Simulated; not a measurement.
# Run report: GaGe$_{7}$Sb$_{8}$Te$_{20}$, geometry relaxation (part 3 of 3)

GaGe$_{7}$Sb$_{8}$Te$_{20}$ (defect cell, 36 atoms in the cell); DFT PBE, scalar-relativistic, plane waves, PAW, spin-polarised; cutoff 420 eV, 1×1×1 k-mesh, Gaussian smearing of 0.05 eV, collinear spins. The structure derives from a Materials Project entry.

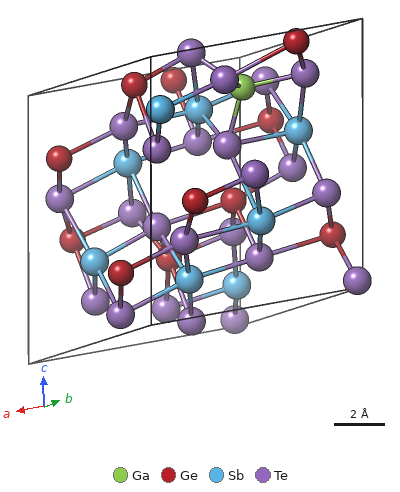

**Figure 1.** The geometry at step 13 of the log (ball-and-stick view of the cell of the calculation, seen at an oblique angle).

Output, continued
```
--- Relaxed structure (25 steps of the walk, 25 accepted, 0 SCFs on fresh bases) ---
  F+E_penalty+E_count = -225325.81952248 eV   max|allowed force component| = 3.579e-2 eV/Å
  atoms:
    - { symbol: Ga, position: [0.39252477974113964, 0.6946277698768949, 0.847361385937451] }
    - { symbol: Ge, position: [0.48773995605263076, 0.25390595708339214, 0.2821884338975724] }
    - { symbol: Ge, position: [1.0039103481140639, 0.7644551894386431, 0.2466015234819871] }
    - { symbol: Ge, position: [0.9714496295345688, 0.25731844526627934, 0.7185106718689092] }
    - { symbol: Ge, position: [0.30164347514412815, 0.9888666636193004, 0.9556082414974181] }
    - { symbol: Ge, position: [0.31676431132079336, 0.4691565060613173, 0.4560113737838436] }
    - { symbol: Ge, position: [0.7923196715111724, 0.9848531944357634, 0.4245275315267639] }
    - { symbol: Ge, position: [0.7835872744749577, 0.48204314905094725, 0.9491487543808808] }
    - { symbol: Sb, position: [0.11940003533999441, 0.18360290202879323, 0.1344068533061635] }
    - { symbol: Sb, position: [0.10265515738023079, 0.6613755933821174, 0.6556179044401201] }
    - { symbol: Sb, position: [0.5962296319077507, 0.13737826795493163, 0.6600171024360093] }
    - { symbol: Sb, position: [0.6179482192928418, 0.6557863013330361, 0.16972410741480923] }
    - { symbol: Sb, position: [0.39238946155958604, 0.344078443685371, 0.7599201115270247] }
    - { symbol: Sb, position: [0.3994947462349485, 0.8643548202074448, 0.3241330232017514] }
    - { symbol: Sb, position: [0.8901921073248478, 0.33186134069784046, 0.3068078311589535] }
    - { symbol: Sb, position: [0.8513141472316076, 0.8255699854398129, 0.8081052106273204] }
    - { symbol: Te, position: [0.42651084861802546, 0.13238683184293648, 0.10765433958332378] }
    - { symbol: Te, position: [0.42895612849106585, 0.6488400056412851, 0.6458095660810812] }
    - { symbol: Te, position: [0.9044869227307393, 0.09501184031020371, 0.5933676457506425] }
    - { symbol: Te, position: [0.9169392427568889, 0.6032308020383279, 0.0948388812402926] }
    - { symbol: Te, position: [0.16452118080112577, 0.8111734928740679, 0.8534427890010834] }
    - { symbol: Te, position: [0.2260585484850244, 0.316744772811412, 0.336050398154802] }
    - { symbol: Te, position: [0.7255866673297592, 0.8072352533354972, 0.3113919030481055] }
    - { symbol: Te, position: [0.7114548149492219, 0.3039780357613202, 0.7954822634870418] }
    - { symbol: Te, position: [0.0352692039813407, 1.0095951490680384, 1.0305252644215401] }
    - { symbol: Te, position: [0.049326488982451344, 0.5042848281585364, 0.5175545904035177] }
    - { symbol: Te, position: [0.5221027672691807, 1.0100975955690805, 0.4905134268826107] }
    - { symbol: Te, position: [0.5187575146034168, 0.49362332034315265, 1.0360464569020753] }
    - { symbol: Te, position: [0.31157784652107995, 0.6889519339283303, 0.20978256259490588] }
    - { symbol: Te, position: [0.27541486627513934, 0.1420370664300981, 0.6907620505473475] }
    - { symbol: Te, position: [0.7736843079573419, 0.6633872401426845, 0.6848526640424905] }
    - { symbol: Te, position: [0.7866708809840868, 0.18290651250305645, 0.1714539360551795] }
    - { symbol: Te, position: [0.09748827253911707, 0.8835863991815609, 0.39311990231968974] }
    - { symbol: Te, position: [0.10793047023183233, 0.36369862743761705, 0.8607187009076372] }
    - { symbol: Te, position: [0.5669936880510115, 0.8565318249640967, 0.8746566994337719] }
    - { symbol: Te, position: [0.6339270700768882, 0.38298932089680926, 0.40068629615588053] }
--- Löwdin populations: 36 sites ---
  site symbol       q [e]    m [muB]
     0     Ga     13.2096     0.0215
     1     Ge     14.1112     0.0118
     2     Ge     14.1066     0.0048
     3     Ge     14.0846     0.0435
     4     Ge     14.1189     0.0111
     5     Ge     14.1198     0.0328
     6     Ge     14.1017     0.0251
     7     Ge     14.0850    -0.0004
     8     Sb     14.7684     0.0217
     9     Sb     14.7919    -0.0014
    10     Sb     14.7629     0.0078
    11     Sb     14.7213     0.0041
    12     Sb     14.8244     0.1621
    13     Sb     14.7689     0.0383
    14     Sb     14.7505    -0.0030
    15     Sb     14.7576     0.0002
    16     Te     15.9769     0.0568
    17     Te     15.9898     0.0322
    18     Te     15.9941     0.0459
    19     Te     16.0088     0.0038
    20     Te     16.0272     0.0108
    21     Te     16.0795     0.0273
    22     Te     16.1025     0.0349
    23     Te     16.1304     0.0247
    24     Te     15.9013     0.0249
    25     Te     15.8985     0.0005
    26     Te     15.9556     0.0058
    27     Te     15.8621     0.0151
    28     Te     15.9582     0.0103
    29     Te     15.9315     0.0251
    30     Te     15.9151     0.0027
    31     Te     15.9259     0.0064
    32     Te     15.9676     0.0020
    33     Te     15.9696     0.0338
    34     Te     15.9293     0.0099
    35     Te     15.9675     0.0313
  spilling = 0.002586 (of n_electrons = 551.000000)
settings of this run that can trade accuracy for cost: output.eigenvalues: false. Do not mix this run's numbers with those of runs without the same settings; the input reference describes each key
```

Trajectory as extended XYZ (Å, eV, eV/Å), 3 of the 25 frames kept, from step=1 to step=25
```
36
Lattice="6.8473 0.0000 6.8476 -6.8310 6.1320 6.8476 -6.8310 -6.1320 6.8476" Properties=species:S:1:pos:R:3:forces:R:3 step=1 energy=-225323.11388
Ga   -6.9175   -0.0426   13.7608   -0.1335  -0.0230   0.2318
Ge   -0.1036    0.0000    6.9232   -0.0781  -0.0286   0.4213
Ge   -0.0955    3.0660   13.7708   -0.0955   0.0180   0.4579
Ge   -0.0955   -3.0660   13.7708   -0.0857  -0.0043   0.4690
Ge  -11.0565    0.0000   14.9814   -0.0422   0.0083   0.0483
Ge   -4.2255    0.0000    8.1338    0.0090   0.0078   0.1585
Ge   -4.2173    3.0660   14.9814    0.0132   0.0344   0.1510
Ge   -4.2173   -3.0660   14.9814   -0.0012   0.0244   0.1213
Sb   -1.3207    0.0000    2.8579    0.0386  -0.0174   0.0065
Sb   -8.1517    0.0000    9.7055   -0.1401  -0.0117  -0.0025
Sb   -1.3126   -3.0660    9.7055   -0.1025  -0.0201   0.1017
Sb   -1.3126    3.0660    9.7055   -0.0962  -0.0094   0.0911
Sb   -5.3520   -3.0660   10.8731   -0.1676  -0.0279  -0.6148
Sb   -5.3520    3.0660   10.8731   -0.1932   0.0281  -0.6366
Sb    1.4871    0.0000   10.8731   -0.2488  -0.0119  -0.7302
Sb   -5.3439    0.0000   17.7207   -0.2655  -0.0640  -0.4893
Te    1.3919    0.0000    4.0888    0.0574  -0.0089  -0.1528
Te   -5.4391    0.0000   10.9364    0.1065   0.0157  -0.1089
Te    1.4000   -3.0660   10.9364    0.1232  -0.0320  -0.1975
Te    1.4000    3.0660   10.9364    0.1134   0.1121  -0.1709
Te   -9.5825    0.0228   12.4192    0.2959  -0.0218  -0.0390
Te   -2.7069    0.0000    5.5452    0.0861  -0.0036   0.0495
Te   -2.6988    3.0660   12.3928    0.1121   0.0130   0.0734
Te   -2.6988   -3.0660   12.3928    0.0900  -0.0078   0.0751
Te  -13.5921    0.0000   13.7393   -0.1159  -0.0163   0.2915
Te   -6.7611    0.0000    6.8917   -0.1207  -0.0264   0.2750
Te   -6.7371    3.1416   13.7502   -0.1242  -0.1023   0.0660
Te   -6.7372   -3.0686   13.7069   -0.0894   0.0224   0.1479
Te   -4.1316    3.0660    8.1905   -0.1299  -0.0221   0.4482
Te   -4.1316   -3.0660    8.1905   -0.1050  -0.0005   0.3993
Te   -4.0893   -0.0156   15.0715   -0.2257   0.0384   0.2125
Te    2.7076    0.0000    8.1905   -0.1300  -0.0166   0.4105
Te   -8.1753    3.0660    9.4938    0.3707   0.0105  -0.4646
Te   -8.1753   -3.0660    9.4938    0.3559   0.0302  -0.4602
Te   -8.1623   -0.0247   16.3141    0.5050   0.1386  -0.2315
Te   -1.3362    0.0000    9.4938    0.4140  -0.0251  -0.4083
36
Lattice="6.8473 0.0000 6.8476 -6.8310 6.1320 6.8476 -6.8310 -6.1320 6.8476" Properties=species:S:1:pos:R:3:forces:R:3 step=13 energy=-225325.65656
Ga   -7.8360   -0.8967   13.2378   -0.0151   0.0488  -0.0084
Ge   -0.3557   -0.1759    6.9869   -0.0088   0.0283  -0.0569
Ge    0.1115    3.2416   13.6284    0.0375   0.0385  -0.0204
Ge    0.1595   -2.9538   13.5224    0.0711   0.0728  -0.0176
Ge  -11.2168    0.1718   15.4363   -0.0976  -0.0387  -0.0220
Ge   -4.1658    0.2138    8.3807   -0.0338  -0.0373  -0.0023
Ge   -4.3328    3.3857   15.0782    0.0752  -0.0189  -0.0513
Ge   -4.3772   -2.7880   15.0679    0.0665  -0.0195   0.0395
Sb   -1.3782    0.2376    3.0380   -0.0892  -0.0535   0.0232
Sb   -8.2280    0.1574    9.7950   -0.0346  -0.2081  -0.0264
Sb   -1.3772   -3.2423    9.7899   -0.0272   0.0475  -0.0975
Sb   -1.3743    2.9980    9.8795    0.0060   0.1227  -0.0801
Sb   -5.2017   -2.8347   10.6623   -0.0011   0.0166   0.0027
Sb   -5.3338    3.2480   10.7713    0.0735   0.0116   0.0135
Sb    1.5989    0.1048   10.4691   -0.0145   0.0590  -0.0465
Sb   -5.3028    0.0859   16.9986   -0.0311  -0.0525  -0.0082
Te    1.3179    0.1206    4.4712   -0.0252  -0.0369   0.0344
Te   -5.8388    0.0772   11.8693   -0.0744   0.1289  -0.0168
Te    1.5466   -3.0558   10.8482   -0.0106   0.0471   0.0624
Te    1.5739    3.1566   10.9296   -0.0506  -0.0543  -0.0499
Te  -10.2182   -0.1947   12.4869   -0.0012   0.1857   0.0633
Te   -2.9570   -0.1325    5.9146    0.0222  -0.0030   0.0420
Te   -2.5706    3.0153   12.5180   -0.0114   0.0738   0.0305
Te   -2.5750   -3.1102   12.4541    0.0202  -0.0236   0.0347
Te  -13.7088   -0.0579   14.2222    0.0722  -0.2514  -0.0344
Te   -6.7111   -0.1096    7.3289    0.0946  -0.1134  -0.0577
Te   -6.7356    3.1781   13.8191   -0.0609  -0.0349  -0.0248
Te   -6.7761   -3.2905   13.7815   -0.0298  -0.0628   0.0860
Te   -3.9509    2.9696    8.1496    0.0187   0.0025   0.0377
Te   -3.9288   -3.2674    8.0531    0.0926  -0.1113  -0.0698
Te   -3.8256   -0.0026   14.5496   -0.0049  -0.1191   0.0628
Te    2.9396    0.0572    7.9140   -0.0683  -0.0812   0.0422
Te   -7.9045    3.0004    9.2390   -0.0546   0.2927   0.0187
Te   -7.8381   -3.0856    9.1597   -0.0551   0.1592   0.0685
Te   -7.9228   -0.1103   15.7378    0.0404  -0.0088  -0.0085
Te   -1.1485   -0.0978    9.6043    0.1082  -0.0070   0.0375
36
Lattice="6.8473 0.0000 6.8476 -6.8310 6.1320 6.8476 -6.8310 -6.1320 6.8476" Properties=species:S:1:pos:R:3:forces:R:3 step=25 energy=-225325.81952
Ga   -7.8456   -0.9366   13.2468    0.0100   0.0196  -0.0073
Ge   -0.3223   -0.1734    7.0108    0.0020  -0.0095  -0.0049
Ge   -0.0324    3.1755   13.7977   -0.0083  -0.0064   0.0069
Ge   -0.0141   -2.8280   13.3342   -0.0078  -0.0151  -0.0290
Ge  -11.2172    0.2039   15.3805    0.0064   0.0038  -0.0055
Ge   -4.1508    0.0806    8.5043    0.0048  -0.0138   0.0102
Ge   -4.2022    3.4359   15.0764    0.0141  -0.0018  -0.0227
Ge   -4.4110   -2.8643   15.1659    0.0143   0.0072  -0.0310
Sb   -1.3547    0.3017    2.9952    0.0006  -0.0075  -0.0058
Sb   -8.2934    0.0353    9.7212    0.0024  -0.0019  -0.0008
Sb   -1.3644   -3.2048    9.5430    0.0155  -0.0023  -0.0358
Sb   -1.4078    2.9805    9.8842    0.0108  -0.0144  -0.0015
Sb   -4.8546   -2.5499   10.2467   -0.0038   0.0007   0.0197
Sb   -5.3831    3.3126   10.8739    0.0043  -0.0072   0.0061
Sb    1.7327    0.1536   10.4690   -0.0006   0.0020  -0.0135
Sb   -5.3304    0.1071   17.0162   -0.0028  -0.0079  -0.0033
Te    1.2807    0.1517    4.5643   -0.0014   0.0017   0.0091
Te   -5.9065    0.0186   11.8026   -0.0168   0.0122   0.0062
Te    1.4910   -3.0559   10.9073   -0.0195  -0.0007   0.0205
Te    1.5101    3.1175   11.0589   -0.0030  -0.0121   0.0049
Te  -10.2444   -0.2592   12.5252   -0.0065   0.0205   0.0156
Te   -2.9113   -0.1184    6.0180   -0.0079   0.0047  -0.0084
Te   -2.6730    3.0405   12.6285    0.0007   0.0019   0.0064
Te   -2.6388   -3.0139   12.4004    0.0037  -0.0025   0.0203
Te  -13.6945   -0.1283   14.2115   -0.0047   0.0029   0.0037
Te   -6.6424   -0.0814    7.3349   -0.0109   0.0245   0.0002
Te   -6.6756    3.1861   13.8508   -0.0177   0.0037   0.0330
Te   -6.8971   -3.3261   14.0268    0.0106  -0.0004   0.0126
Te   -4.0058    2.9383    8.2877   -0.0066   0.0060  -0.0044
Te   -3.8030   -3.3648    7.5886    0.0125  -0.0059  -0.0183
Te   -3.9122   -0.1316   14.5301    0.0047  -0.0069  -0.0014
Te    2.9659    0.0702    7.8133   -0.0081  -0.0096   0.0034
Te   -8.0536    3.0075    9.4099    0.0027  -0.0066  -0.0047
Te   -7.6249   -3.0477    9.1234   -0.0062   0.0069   0.0115
Te   -7.9433   -0.1111   15.7371   -0.0021  -0.0063  -0.0007
Te   -1.0126   -0.1085    9.7072    0.0145   0.0207   0.0088
```

Summary

```tsv
quantity	value
outcome	converged
electrons treated	551
free energy	−225325.8195 eV
Fermi energy	8.423 eV
net moment of the cell	0.81 μB
integrated absolute moment	0.94 μB
final volume	1148.69 Å³
largest force (length of the vector) at the end	0.039 eV/Å
hardware	8 threads of Arm Neoverse V2, 24 GiB of memory available, shared host
wall time	3 min (CPU time 23 min)
peak memory	2.4 GiB
```

Remarks

The k-point mesh may be coarse for a cell of this size, so the results may not be converged.
